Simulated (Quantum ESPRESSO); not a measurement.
## TbC2: 7 runs along one coordinate

System: TbC2 (I4/mmm, 3 atoms in the cell).
Method: Kohn-Sham DFT of a periodic cell, PBEsol, SSSP 1.3 efficiency PBE, spin-polarised (Quantum ESPRESSO 7.5).

The 7 runs differ only in the geometry, by an even scaling of the cell at fixed fractional positions. The structure derives from an entry of the Crystallography Open Database.

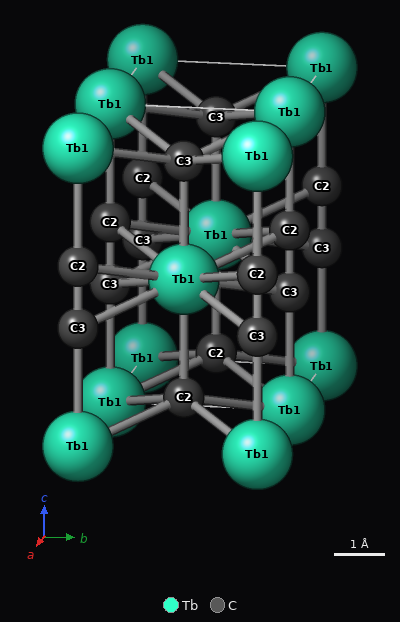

Figure 1. The structure of run 4 (ball-and-stick view of the cell 2 times as large as that of the calculation, set on its symmetry axes, repeated 2 × 1 × 1, seen slightly off an axis; atoms are numbered from 1 in the order of the input).

### Input file of run 4
```
&CONTROL
  calculation = 'scf'
  prefix = 'pwscf'
  outdir = './tmp'
  pseudo_dir = './pseudo'
  tprnfor = .true.
  tstress = .true.
  disk_io = 'low'
/
&SYSTEM
  ibrav = 0
  celldm(1) = 8
  nat = 3
  ntyp = 2
  ecutwfc = 55
  ecutrho = 440
  nbnd = 24
  input_dft = 'pbesol'
  occupations = 'smearing'
  smearing = 'fd'
  degauss = 0.00367493
  nspin = 2
  starting_magnetization(1) = 0.3158
  starting_magnetization(2) = 0
/
&ELECTRONS
  conv_thr = 6d-10
  electron_maxstep = 120
  mixing_beta = 0.3
/
ATOMIC_SPECIES
Tb   158.9254 Tb.paw.z_19.atompaw.wentzcovitch.v1.2.upf
C     12.0110 C.pbe-n-kjpaw_psl.1.0.0.UPF
CELL_PARAMETERS alat
 -0.4344007928983   0.4344007928983   0.7329775205892
  0.4344007928983  -0.4344007928983   0.7329775205892
  0.4344007928983   0.4344007928983  -0.7329775205892
ATOMIC_POSITIONS crystal
Tb     0.0000000000    0.0000000000    0.0000000000
C      0.6040000000    0.6040000000    0.0000000000
C      0.3960000000    0.3960000000    0.0000000000
K_POINTS automatic
10 10 10 0 0 0
```

### File pp_density.in of run 4
```
&INPUTPP
  prefix = 'pwscf'
  outdir = './tmp'
  filplot = 'density.dat'
  plot_num = 0
/
&PLOT
  nfile = 1
  filepp(1) = 'density.dat'
  iflag = 3
  output_format = 6
  fileout = 'density.cube'
/
```

### File pp_potential.in of run 4
```
&INPUTPP
  prefix = 'pwscf'
  outdir = './tmp'
  filplot = 'potential.dat'
  plot_num = 11
/
&PLOT
  nfile = 1
  filepp(1) = 'potential.dat'
  iflag = 3
  output_format = 6
  fileout = 'potential.cube'
/
```

### File pp_spin.in of run 4
```
&INPUTPP
  prefix = 'pwscf'
  outdir = './tmp'
  filplot = 'spin.dat'
  plot_num = 6
/
&PLOT
  nfile = 1
  filepp(1) = 'spin.dat'
  iflag = 3
  output_format = 6
  fileout = 'spin.cube'
/
```

Command:
```bash
OMP_NUM_THREADS=1 mpirun -n 2 pw.x -nk 2 -in pw.in > pw.out
OMP_NUM_THREADS=1 mpirun -n 1 pp.x -in pp_density.in > pp_density.out
OMP_NUM_THREADS=1 mpirun -n 1 pp.x -in pp_potential.in > pp_potential.out
OMP_NUM_THREADS=1 mpirun -n 1 pp.x -in pp_spin.in > pp_spin.out
```

Lattice vectors (Å) and fractional positions of run 4:
```
  -1.839000    1.839000    3.103000
   1.839000   -1.839000    3.103000
   1.839000    1.839000   -3.103000
Tb  0.000000  0.000000  0.000000
C   0.604000  0.604000 -0.000000
C   0.396000  0.396000 -0.000000
```

Run 5 has the same physical settings and fractional positions; its lattice vectors (Å) are:
```
  -1.851179    1.851179    3.123550
   1.851179   -1.851179    3.123550
   1.851179    1.851179   -3.123550
```

### Results, with one run withheld

```csv
run,volume per atom (Å³),"free energy per atom, from the lowest run given (meV)",pressure (GPa)
1,13.153,8.50,5.60
2,13.432,1.48,2.23
3,13.712,0.00,−0.76
4,13.992,3.50,−3.46
5,14.272,?,?
6,14.552,23.52,−8.10
7,14.832,39.19,−10.06
```

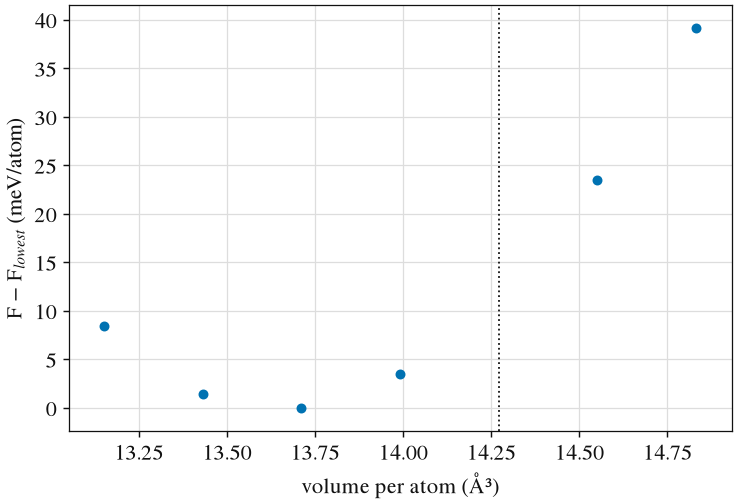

Figure 2. Free energy per atom of the runs given; the dotted line marks run 5.

Estimate the energy of run 5 from the others.

A cubic polynomial in V^(−2/3) (the Birch–Murnaghan form), fitted to the 6 runs given, misses them by at most 0.01 meV per atom. With x = V^(−2/3) − 0.17277 Å⁻², it reads F = 2.2348 − 2047.3 x + 4.4372e+05 x² + 2.4936e+05 x³ (meV per atom). At run 5 it gives 11.49 meV per atom, and the run itself gives 11.50. The slope of the fit gives a pressure −dF/dV of −5.77 GPa there, and the run prints −5.93 GPa. The two needn't agree exactly: the fit is approximate, and the printed stress carries an error of its own. The fit has its minimum at 13.651 Å³ per atom, where V d²F/dV² gives 142 GPa. Cell shape and fractional positions are held, so this is the stiffness under even scaling; the relaxed bulk modulus wasn't computed.

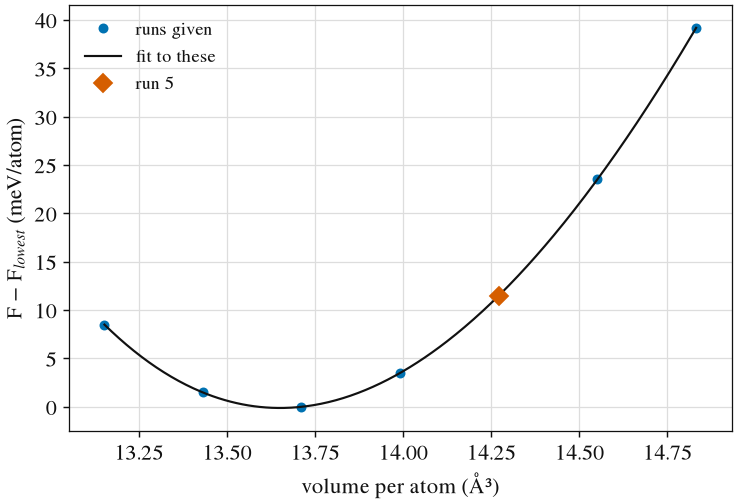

Figure 3. The fit and the withheld run.

### Some lines of the output (run 5)
```
[...]
     total energy              =    -757.30896415 Ry
     total energy              =    -757.30896571 Ry
     total energy              =    -757.30896600 Ry
     total energy              =    -757.30896625 Ry
     total energy              =    -757.30896662 Ry
     total energy              =    -757.30896679 Ry
     total energy              =    -757.30896682 Ry
     total energy              =    -757.30896684 Ry
     total energy              =    -757.30896685 Ry
     the Fermi energy is    12.3607 ev
!    total energy              =    -757.30896685 Ry
     The total energy is F=E-TS. E is the sum of the following terms:
     Computing stress (Cartesian axis) and pressure
          total   stress  (Ry/bohr**3)                   (kbar)     P=      -59.31
```

Notes: Further notes kept with the run: potentials made for another functional. Points of doubt noted for this run: potentials made for another functional.

Cost: 7 timed runs behind this (PBEsol single point; inputs of 3 atoms) took 2.4 to 3.6 min of wall time each (median 2.9 min), on 2 MPI ranks of Arm Neoverse V2. The hosts were shared with other jobs, which can slow a run.
